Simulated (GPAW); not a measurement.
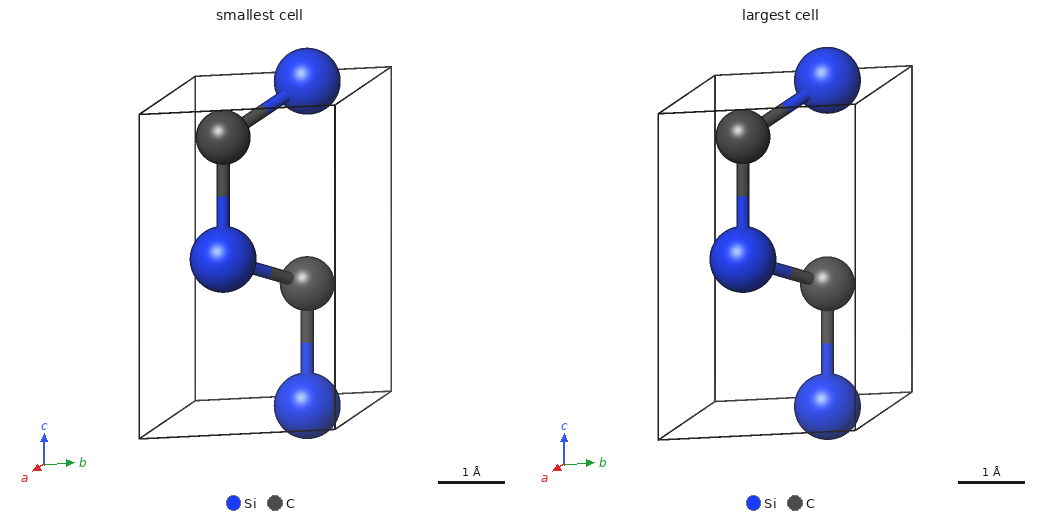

SiC, wurtzite, space group P6₃mc (No. 186), relaxed (cell and atoms, zero pressure) with five choices of dispersion term on top of PBEsol; the smallest and the largest of the relaxed conventional cells are drawn to one scale (sticks follow a distance rule). The start was a structure as deposited in the Crystallography Open Database.

Alike in all runs: GPAW 26.7.0; functional PBEsol; potentials PAW data sets generated in the run's folder for this functional; cutoff 800 eV; k mesh 7 × 7 × 4 on the run's cell of 4 atoms; occupations fermi-dirac, width 0.05 eV; no spin polarisation; no spin-orbit coupling.

| level | volume (Å³/atom) | a (Å) | c (Å) | gap (eV) |
| --- | --- | --- | --- | --- |
| D3(BJ) | 10.22 | 3.065 | 5.026 | 2.42 |
| D4 | 10.29 | 3.071 | 5.037 | 2.43 |
| none | 10.39 | 3.082 | 5.054 | 2.45 |
| D3 | 10.32 | 3.075 | 5.042 | 2.43 |
| D3(BJ)-ATM | ? | ? | ? | ? |

Question: Fill in the row of D3(BJ)-ATM.

Answer: Volume 10.25 Å³/atom; a 3.067 Å; c 5.030 Å; gap 2.42 eV. That is between D3(BJ) and D4 in volume.

Question: Order the levels by the relaxed volume, smallest first.

Answer: D3(BJ) (10.22 Å³/atom), D3(BJ)-ATM (10.25 Å³/atom), D4 (10.29 Å³/atom), D3 (10.32 Å³/atom), none (10.39 Å³/atom). Rows within a few tenths of a per cent can't be told apart.

Gaps are the least found on the k-mesh, which misses some points of high symmetry; where the band edges lie there, the true gap is smaller, at times by an eV.

Caveat: later steps reuse the first step's grids; semilocal functionals give gaps below the measured ones.

Time and hardware: 5 timed runs behind this (inputs of 4 atoms) took 2.1 to 2.7 min of wall time each (median 2.4 min), on one thread of Intel Xeon Platinum 8488C (Sapphire Rapids). Among them: PBEsol+D3 cell relaxation, 2.1 min; PBEsol+D3(BJ) cell relaxation, 2.4 min; PBEsol cell relaxation, 2.4 min; PBEsol+D4 cell relaxation, 2.6 min. Each time covers all that its run computed. The hosts were shared with other jobs.
